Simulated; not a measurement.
# Calculations on TiAu

Part 1: One mode

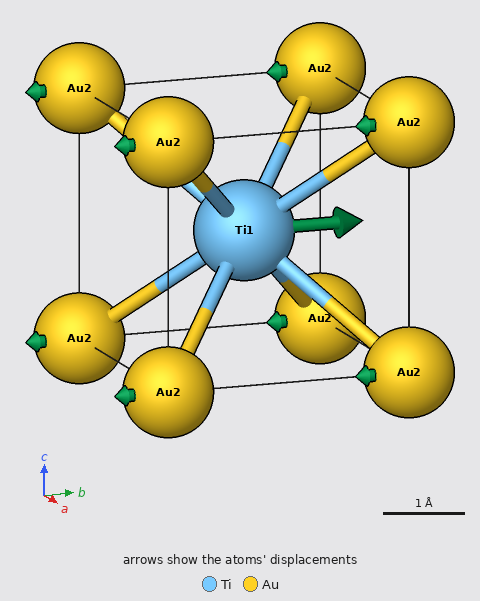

One vibrational mode of solid TiAu at the zone centre. The green arrows are the displacements of the atoms (eigenvector over the root of the mass), of arbitrary overall length and sign. A ball-and-stick model of the cell of the calculation, seen slightly off an axis.

These are results of DFT LDA, scalar-relativistic, plane waves, PAW, not measurements. Set-up: plane-wave cutoff 420 eV; k-point mesh 14 × 14 × 14; occupations fermi dirac; smearing width 0.15 eV; no spin polarisation.

The frequencies depend somewhat on the k-mesh and the smearing.

Q: Describe the mode and give its frequency.

A: This is the T₁u mode (triply degenerate; one member of the set is drawn) at 148 cm⁻¹, the only optical level, infrared-active by symmetry. The Ti sublattice moves against the Au sublattice, along b; the kinetic energy is shared as Ti 80 %, Au 20 %. The crystal is a metal, so free carriers screen the infrared response.

Part 2: One mode

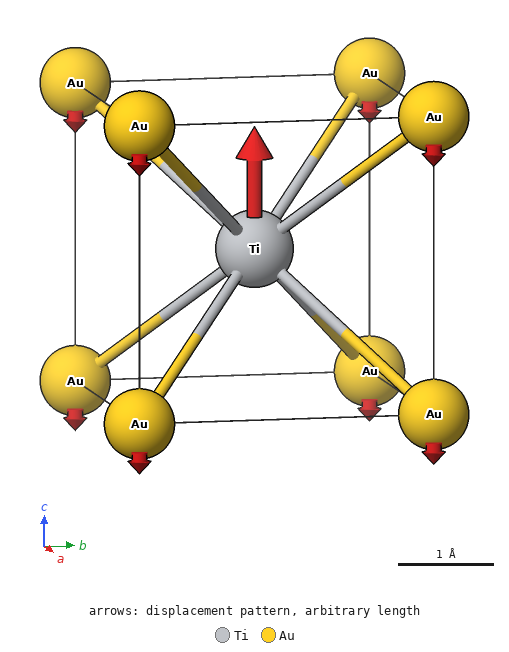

One vibrational mode of crystalline TiAu at 0.98 times its rest volume at the zone centre. The red arrows are the displacements of the atoms (eigenvector over the root of the mass), of arbitrary overall length and sign. A ball-and-stick model of the cell of the calculation, seen slightly off an axis.

Theory: DFT LDA, scalar-relativistic, plane waves, PAW.

Input
```yaml
crystal:
  lattice:
    - [3.170179177, 0.0, 0.0]
    - [0.0, 3.170179177, 0.0]
    - [0.0, 0.0, 3.170179177]
  atoms:
    - { symbol: Ti, position: [0.5, 0.5, 0.5] }
    - { symbol: Au, position: [0.0, 0.0, 0.0] }
basis:
  ecutwfc: 420
kpoints:
  mp_grid: { grid: [14, 14, 14] }
hamiltonian:
  xc: lda
scf:
  occupations: { method: fermi_dirac, width: 0.15 }
output:
  eigenvalues: true
phonons:
  method: dfpt
  eigenvectors: true
```

Command:
```bash
dft run input.yaml --threads 1 --pin off --max-ram 3072MiB --backend cpu --events-out ev --progress --plain --runs-dir out
```

The frequencies depend somewhat on the k-mesh and the smearing.

**Give the symmetry, activity and frequency of this mode.**

This is the T₁u mode (triply degenerate; one member of the set is drawn) at 19.6 meV, the only optical level, infrared-active by symmetry. The Ti sublattice moves against the Au sublattice, along c; the kinetic energy is shared as Ti 80 %, Au 20 %. The crystal is a metal, so free carriers screen the infrared response.

Part 3: Softest mode

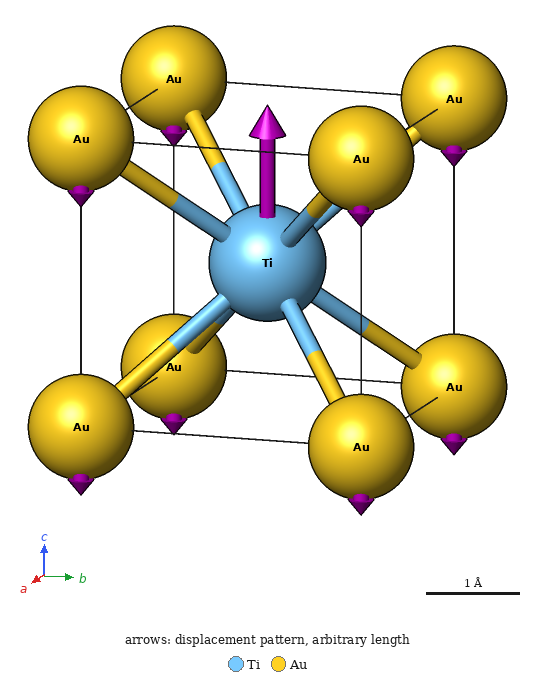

The lowest optical mode of crystalline TiAu relaxed at 3 GPa, space group Pm-3m (No. 221), at the zone centre. Displacements are drawn as purple arrows; their common scale and sign are arbitrary. Style: ball-and-stick. Shown: the cell of the calculation, slightly off an axis.

All numbers below come from an electronic-structure code, DFT LDA, scalar-relativistic, plane waves, PAW.

The input:
```yaml
crystal:
  lattice:
    - [3.1735990946, 0.0, 0.0]
    - [0.0, 3.1735990946, 0.0]
    - [0.0, 0.0, 3.1735990946]
  atoms:
    - { symbol: Ti, position: [0.5, 0.5, 0.5] }
    - { symbol: Au, position: [0.0, 0.0, 0.0] }
basis:
  ecutwfc: 420
kpoints:
  mp_grid: { grid: [14, 14, 14] }
hamiltonian:
  xc: lda
scf:
  occupations: { method: fermi_dirac, width: 0.15 }
output:
  eigenvalues: true
phonons:
  method: dfpt
  eigenvectors: true
```

Command:
```bash
dft run input.yaml --threads 1 --pin off --max-ram 3072MiB --backend cpu --events-out ev --progress --plain --runs-dir out
```

The frequencies depend somewhat on the k-mesh and the smearing.

Is the structure stable against all modes at this point?

Yes: this softest mode has a real frequency, and so have all others here. That speaks for this wave vector alone: the rest of the zone wasn't checked in this run. This is the T₁u mode (triply degenerate; one member of the set is drawn) at 157 cm⁻¹, the only optical level, infrared-active by symmetry. The Ti sublattice moves against the Au sublattice, along c; the kinetic energy is shared as Ti 80 %, Au 20 %. The crystal is a metal, so free carriers screen the infrared response.

Part 4: Softest mode

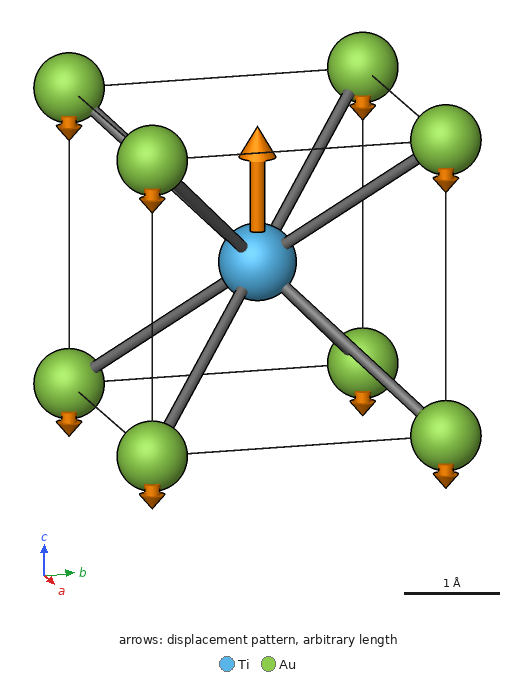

The lowest optical mode of crystalline TiAu at 1.02 times its rest volume, space group Pm-3m (No. 221), at the zone centre. The orange arrows are the displacements of the atoms (eigenvector over the root of the mass), of arbitrary overall length and sign. The picture is a ball-and-stick view of the cell of the calculation, seen slightly off an axis.

The calculation used DFT LDA, scalar-relativistic, plane waves, PAW.

The input:
```yaml
crystal:
  lattice:
    - [3.2127369959, 0.0, 0.0]
    - [0.0, 3.2127369959, 0.0]
    - [0.0, 0.0, 3.2127369959]
  atoms:
    - { symbol: Ti, position: [0.5, 0.5, 0.5] }
    - { symbol: Au, position: [0.0, 0.0, 0.0] }
basis:
  ecutwfc: 420
kpoints:
  mp_grid: { grid: [14, 14, 14] }
hamiltonian:
  xc: lda
scf:
  occupations: { method: fermi_dirac, width: 0.15 }
output:
  eigenvalues: true
phonons:
  method: dfpt
  eigenvectors: true
```

Command:
```bash
dft run input.yaml --threads 1 --pin off --max-ram 3072MiB --backend cpu --events-out ev --progress --plain --runs-dir out
```

The frequencies depend somewhat on the k-mesh and the smearing.

### Is the structure stable against all modes at this point?

Yes: this softest mode has a real frequency, and so have all others here. That speaks for this wave vector alone: the rest of the zone wasn't checked in this run. This is the T₁u mode (triply degenerate; one member of the set is drawn) at 138 cm⁻¹, the only optical level, infrared-active by symmetry. The Ti sublattice moves against the Au sublattice, along c; the kinetic energy is shared as Ti 80 %, Au 20 %. The crystal is a metal, so free carriers screen the infrared response.

Cost: 4 timed runs behind this (LDA phonon) took 31 to 33 s of wall time each, on one thread of Intel Xeon Platinum 8375C (Ice Lake). The hosts were shared, so the times are rough. The program was a development build.
